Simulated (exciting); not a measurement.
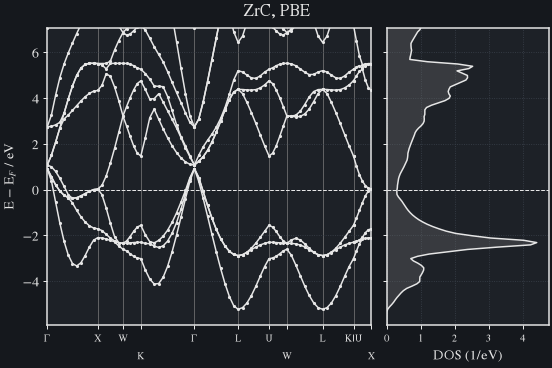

Band structure and density of states. Energies are counted from the Fermi level.

> What lattice type does the k path imply?

A face-centred cubic lattice: the path Γ–X–W–K–Γ–L–U–W–L–K|U–X runs through the special points of its Brillouin zone.

Input of the run:

```xml
<input>
  <title>ZrC</title>
  <structure speciespath="./" tshift="false">
    <crystal scale="1">
      <basevect>0.000000000000 4.469202284740 4.469202284740</basevect>
      <basevect>4.469202284740 0.000000000000 4.469202284740</basevect>
      <basevect>4.469202284740 4.469202284740 0.000000000000</basevect>
    </crystal>
    <species speciesfile="Zr.xml" rmt="2.3">
      <atom coord="0.500000000000 0.500000000000 0.500000000000"/>
    </species>
    <species speciesfile="C.xml" rmt="1.45">
      <atom coord="0.000000000000 0.000000000000 0.000000000000"/>
    </species>
  </structure>
  <groundstate do="fromscratch" ngridk="10 10 10" rgkmax="7.5" gmaxvr="14" lmaxapw="10" lmaxmat="10" lmaxvr="8" xctype="GGA_PBE" stype="Fermi Dirac" swidth="0.00183747" nempty="14" ValenceRelativity="iora*" epsengy="1e-05" epspot="1e-05" maxscl="60" outputlevel="normal"/>
  <properties>
    <bandstructure>
      <plot1d>
        <path steps="80">
          <point coord="0 0 0" label="G"/>
          <point coord="0.5 0 0.5" label="X"/>
          <point coord="0.5 0.25 0.75" label="W"/>
          <point coord="0.375 0.375 0.75" label="K"/>
          <point coord="0 0 0" label="G"/>
          <point coord="0.5 0.5 0.5" label="L"/>
          <point coord="0.625 0.25 0.625" label="U"/>
          <point coord="0.5 0.25 0.75" label="W"/>
          <point coord="0.5 0.5 0.5" label="L"/>
          <point coord="0.375 0.375 0.75" label="K" breakafter="true"/>
          <point coord="0.625 0.25 0.625" label="U"/>
          <point coord="0.5 0 0.5" label="X"/>
        </path>
      </plot1d>
    </bandstructure>
    <dos nwdos="300" winddos="-0.6 0.5" inttype="tetra" ngrdos="100" nsmdos="1"/>
  </properties>
</input>
```

System: rocksalt ZrC, space group Fm-3m (No. 225), 2 atoms in the primitive cell.

Computed with exciting sodium: PBE, all-electron LAPW+lo, shipped species files, valence relativity iora*, no spin polarisation, no spin-orbit coupling, 10×10×10 k mesh, Fermi-Dirac smearing of 0.05 eV.

> Is there a gap at the Fermi level?

A metal: 4 bands cross the Fermi level along this path.

> What is the density of states at the Fermi level?

The density of states at the Fermi level is about 0.31 per eV and cell (mean within 0.25 eV), or 0.15 per atom.

Bands are joined in order of energy, so crossings between the computed points show as kinks or gaps.

The PBE band structure behind this (2 atoms in its input) took 3.4 min on one thread of Arm Neoverse V2. Launch command: `OMP_NUM_THREADS=1 exciting_smp`. The host was shared with other jobs.
